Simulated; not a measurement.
## Run report: ZrS, single-point calculation

ZrS (P4/nmm, 4 atoms in the cell), computed with DFT LDA, scalar-relativistic, plane waves, PAW, PAW set soft_1, no spin polarisation.

The structure derives from an entry of the Crystallography Open Database. Figures and captions count atoms from 1; the log counts them from 0 in places.

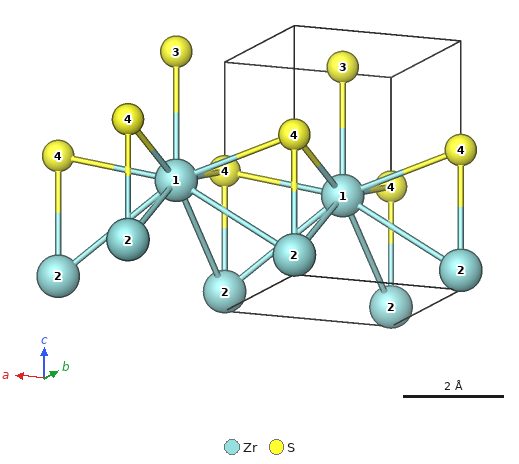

The structure as given in the input (ball-and-stick view of the cell of the calculation, repeated 2 × 1 × 1, seen at an oblique angle; atoms are numbered from 1 in the order of the input). An atom can appear more than once, as a periodic image. Near neighbours in the periodic cell (some may lie outside the picture): Zr has 6 S at 2.48 to 2.67 Å and 4 Zr at 3.11 Å; S has 6 Zr at 2.48 to 2.67 Å.

Input
```yaml
crystal:
  lattice:
    - [0.0, -2.5671447269, -2.5671447269]
    - [0.0, 2.5671447269, -2.5671447269]
    - [5.1342894538, 0.0, 0.0]
  atoms:
    - { symbol: Zr, position: [0.5, 0.5, 0.4213133573] }
    - { symbol: Zr, position: [0.0, 0.0, 0.0786866427] }
    - { symbol: S, position: [0.5, 0.5, -0.0619314065] }
    - { symbol: S, position: [0.0, 0.0, 0.5619314065] }
basis:
  ecutwfc: 420
kpoints:
  mp_grid: { grid: [12, 12, 10] }
hamiltonian:
  xc: lda
  pseudopotentials: { kind: paw, paw: { folder: soft_1 } }
scf:
  occupations: { method: gaussian, width: 0.15 }
output:
  forces: true
  stress: true
  eigenvalues: true
  write_density: true
  write_potential: true
  elf: true
  volumetric_format: npy
```

Machine: 2 threads of Arm Neoverse N1, 98 GiB of memory available, shared host.

Launch command:
```bash
dft run input.yaml --threads 2 --pin off --max-ram 4096MiB --backend cpu --events-out ev --progress --plain --runs-dir out
```

Log
```
Warning: [file] the record states the generating functional pbe (its physics header spells it `PBE`), which answers neither for hamiltonian.xc's functional nor for the lda family's — results may be inconsistent (PPs are generated against a specific XC)
Warning: [file] the record states the generating functional pbe (its physics header spells it `PBE`), which answers neither for hamiltonian.xc's functional nor for the lda family's — results may be inconsistent (PPs are generated against a specific XC)
Engine: dft, aarch64-unknown-linux-gnu
Pseudopotentials: kind: paw
Pseudopotential: Zr, paw, valence charge 12, recommended cutoff 420 eV (normal), [file]
Pseudopotential: S, paw, valence charge 6, recommended cutoff 420 eV (normal), [file]
Functional definition: SPW92
  exchange = slater_x
  correlation = pw_c
Crystal: 4 atoms, lattice volume = 67.672 Å³
Basis set: ecut = 420 eV, 1297 PW (Γ)
Bands: 22, of which v1, the nominal top of the filled ones, is band 18 counted from 1 (17 counted from 0)
Symmetry: 16 space group operations
Space group: P4/nmm (ITA 129), of the structure as read, at distance tolerance 4.1e-5 Å
k-points: 168 of 1440
Non-local potential: Zr, projectors of the file, l = 0: 3, l = 1: 2, l = 2: 2, l = 3: 1
Non-local potential: S, projectors of the file, l = 0: 2, l = 1: 2, l = 2: 1
PAW form: soft (Blöchl's): semilocal exchange-correlation on the pseudo side does not see the compensation charge
PAW frozen core: Zr, regenerated for the run's functional, and the local potential with it (the file was generated under x = pbe(κ = 0.804, μ = 0.2195149727645171), c = pbe(β = 0.06672455060314922))
PAW frozen core: S, regenerated for the run's functional, and the local potential with it (the file was generated under x = pbe(κ = 0.804, μ = 0.2195149727645171), c = pbe(β = 0.06672455060314922))
PAW one-centre angular grid: Zr, 590 points (default); XC on 64 Gauss nodes
PAW one-centre angular grid: S, 110 points (default); XC on 64 Gauss nodes
Initial density: superposition of atomic densities (chi_scale 0.1, normalization cell, long waves kept (reshape's long-wave potential 0.02 eV rms))
Initial wavefunctions: pseudopotential atomic-orbital guess
Functional: x = slater, c = lda
SCF iter   1: F=—  HF=-9902.177251 eV  |F-HF|=—  |Δ(HF+E_count)|=         —  Δρ=5.85e-2  dr2=8.66e0  ethr=3.10e-3  ⟨swp⟩=6.6  Hψ=41535  notcnv=0
automatic band count: the SCF goes on with 26 bands, as 22 were too few: the levels above may hold too much charge
preconditioner: auto → Kerker (q_TF=auto, 2.456 Å⁻¹)  [metal: Δε(μ)=0.002 eV  Ē_g=8.198 eV  σ=0.150 eV  W_gap=0.01  n_scr=20 (ndim 8)  ℏωp=20.2 eV  f_vac=0.000  D(μ)=3.12/eV (n_scr^D=28)]
SCF iter   2: F=—  HF=-9900.999433 eV  |F-HF|=—  |Δ(HF+E_count)|=    1.18e0  Δρ=3.45e-2  dr2=3.46e0  ethr=3.10e-3  ⟨swp⟩=2.9  Hψ=7592  notcnv=0  defer=340
SCF iter   3: F=—  HF=-9900.199438 eV  |F-HF|=—  |Δ(HF+E_count)|=   8.00e-1  Δρ=6.98e-3  dr2=7.24e-2  ethr=3.10e-3  ⟨swp⟩=3.2  Hψ=7563  notcnv=0  defer=340
SCF iter   4: F=—  HF=-9900.177879 eV  |F-HF|=—  |Δ(HF+E_count)|=   2.16e-2  Δρ=1.40e-3  dr2=1.33e-3  ethr=2.01e-4  ⟨swp⟩=2.4  Hψ=7132  notcnv=0  defer=320
SCF iter   5: F=—  HF=-9900.177604 eV  |F-HF|=—  |Δ(HF+E_count)|=   2.74e-4  Δρ=3.59e-4  dr2=9.02e-5  ethr=3.70e-6  ⟨swp⟩=2.3  Hψ=6353  notcnv=0  defer=320
SCF iter   6: F=—  HF=-9900.177601 eV  |F-HF|=—  |Δ(HF+E_count)|=   3.54e-6  Δρ=6.13e-5  dr2=1.94e-6  ethr=2.50e-7  ⟨swp⟩=2.5  Hψ=6587  notcnv=0  defer=320
SCF iter   7: F=-9900.177601 eV  HF=-9900.177601 eV  |F-HF|=1.04e-8  |Δ(HF+E_count)|=   1.31e-7  Δρ=9.69e-6  dr2=5.90e-8  ethr=2.78e-10  ⟨swp⟩=17.7  Hψ=37294  notcnv=0
SCF 1 converged in 7 iterations: F = -9900.177601 eV  dr2 = 5.90e-8
  greatest PAW one-centre occupation: 0.993 electrons in one spin orbital (limit 2), on the Zr atom at site 1 (counted from 0), in its partial waves of l = 0
SCF converged after 7 iterations
Free energy (F): -9900.177601 eV
Harris-Foulkes:  -9900.177601 eV  (|F-HF|=1.04e-8)
Internal energy: -9900.147780 eV  (E = F + TS)
E sigma→0 (E₀):  -9900.162690 eV
Entropy (-TS):   -0.029821 eV (-7.455 meV/atom)
Fermi energy:    14.981522 eV
--- Per-component energies (eV) ---
  E_band       = -111.766112
  E_kinetic    = 859.920429
  E_local      = -1332.896583  (includes V_loc(G=0)·N_el)
  E_nonlocal   = 228.686249
  E_hartree    = 444.246143
  E_xc         = -490.483177
  E_vxc        = -539.964021  (∫ρ·V_xc dr)
  E_paw        = -6872.204315  (= ΣΔE_a)
  E_vpaw       = -216.004686  (= ΣTr[D̂ρ^β])
  E_aug_tail   = -0.000048  (compensation charges beyond the density's cutoff)
  E_ewald      = -2738.463675
  E_core_change = 1.047196  (= ΣΔE_core)
  E_smearing   = -0.029821  (= −TS)
  E_closure    = -0.000000  (closes the sum)
  Σ components = -9900.177601   (vs F -9900.177601, Δ=0.00e0)
--- Forces (eV/Å), atoms counted from 1 ---
  atom   1  Zr     2.53655769     0.00000000     0.00000000
  atom   2  Zr    -2.53655769    -0.00000000     0.00000000
  atom   3  S      0.12618473    -0.00000000     0.00000000
  atom   4  S     -0.12618473     0.00000000     0.00000000
  max |Σ_I F_I| component: 4.44e-16 eV/Å
--- Stress (GPa, compression-positive) ---
       18.651419      -0.000000       0.000000
       -0.000000      -6.949913      -0.000000
        0.000000      -0.000000      -6.949913
  P = ⅓ Tr σ = 1.5839 GPa (15.839 kbar)
--- Band table (eV; the first three rows and the last of 168) ---
  k-point 0: bands = ["-34.2785", "-34.1304", "-12.6201", "-12.5245", "-12.5245", "-12.2647", "-12.1336", "-12.1336", "-0.6799", "0.8458", "8.9602", "10.6787", "10.6787", "11.4642", "11.7676", "11.8745", "11.8745", "14.5690", "14.5690", "14.6409", "14.7490", "15.7678", "16.4520", "17.0661", "17.5042", "18.6132"]
  k-point 1: bands = ["-34.2782", "-34.1307", "-12.6167", "-12.5234", "-12.5234", "-12.2733", "-12.1347", "-12.1347", "-0.6264", "0.8546", "8.8073", "10.5988", "10.5988", "11.4932", "11.5196", "11.9425", "11.9425", "14.6209", "14.6209", "14.6587", "14.6593", "15.6691", "16.8589", "17.0291", "17.8980", "18.7126"]
  k-point 2: bands = ["-34.2774", "-34.1315", "-12.6069", "-12.5205", "-12.5205", "-12.2966", "-12.1376", "-12.1376", "-0.4767", "0.8707", "8.4403", "10.4277", "10.4277", "10.9539", "11.5747", "12.0733", "12.0733", "14.4291", "14.7074", "14.7783", "14.7783", "15.6011", "16.9308", "17.7577", "18.8665", "18.9844"]
  k-point 167: bands = ["-34.1811", "-34.1811", "-12.7581", "-12.7581", "-12.4252", "-12.4252", "-12.2385", "-12.2385", "0.9809", "0.9809", "8.1248", "8.1248", "8.9053", "8.9053", "10.8258", "10.8258", "13.6362", "13.6362", "16.8863", "16.8863", "18.0156", "18.0156", "19.2432", "19.2432", "20.0317", "20.0317"]
```

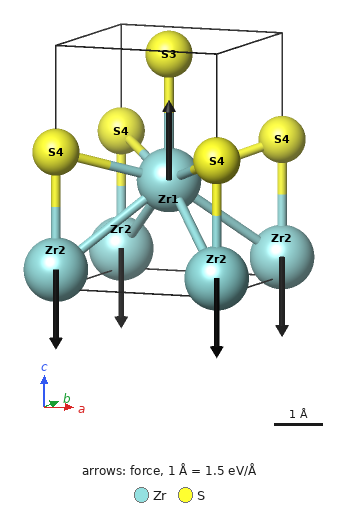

Forces on the atoms as black arrows (ball-and-stick view of the cell of the calculation, seen slightly off an axis; atoms are numbered from 1 in the order of the input); the smallest are left out. The largest act on Zr1, Zr2 (2.54 eV/Å). The geometry is not a stationary point of this energy.

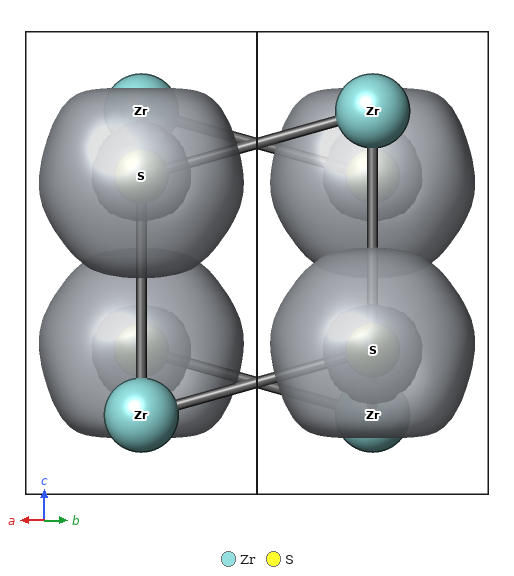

Isosurface of the ELF at 0.65 (grey), seen along [110]. Only the valence region is drawn (cores and ρ < 0.01 e/Å³ removed). Sticks mark near contacts. The outline is the cell set on symmetry axes. Values along the shortest contacts: Zr–S (2.48 Å): the ELF is about 0.20 at the midpoint (a polar contact without a shared pair, in a metal). Zr–Zr (3.11 Å): the ELF is about 0.25 at the midpoint; no localised pair between them. Core electrons are frozen (PAW), so the fields are smoothed inside the atomic spheres.

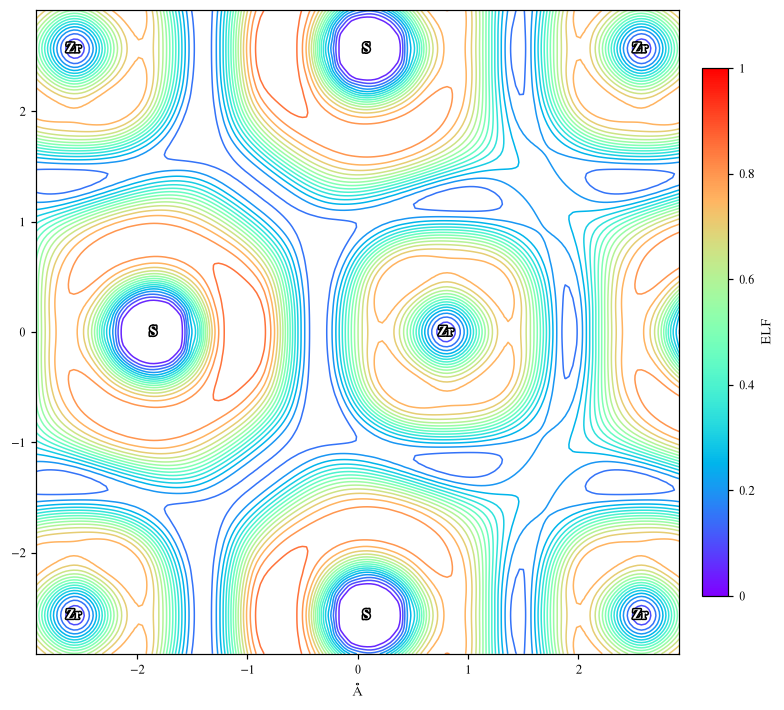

ELF on the (11̄0) plane of the conventional cell. The section cuts through Zr and S sites. Zr–S (2.48 Å): the ELF is about 0.20 at the midpoint (a polar contact without a shared pair, in a metal). Zr–Zr (3.11 Å): the ELF is about 0.25 at the midpoint; no localised pair between them. Zr–S (2.65 Å): the ELF is about 0.25 at the midpoint (a polar contact without a shared pair, in a metal). The strong features right at Zr lie inside the PAW spheres (semicore, d or f shells) and say nothing about bonding.

Key numbers

- outcome: converged
- space group (tolerance 0.01 Å): P4/nmm (129)
- electrons treated: 36
- free energy: −9900.1776 eV
- Fermi energy: 14.982 eV
- gap on the k-point mesh: none (metallic)
- pressure: 1.58 GPa
- largest force (length of the vector): 2.537 eV/Å
- wall time: 24 s (CPU time 46 s)
- peak memory: 0.47 GiB

Remarks

Warnings of the run: the PAW datasets were made with another functional.
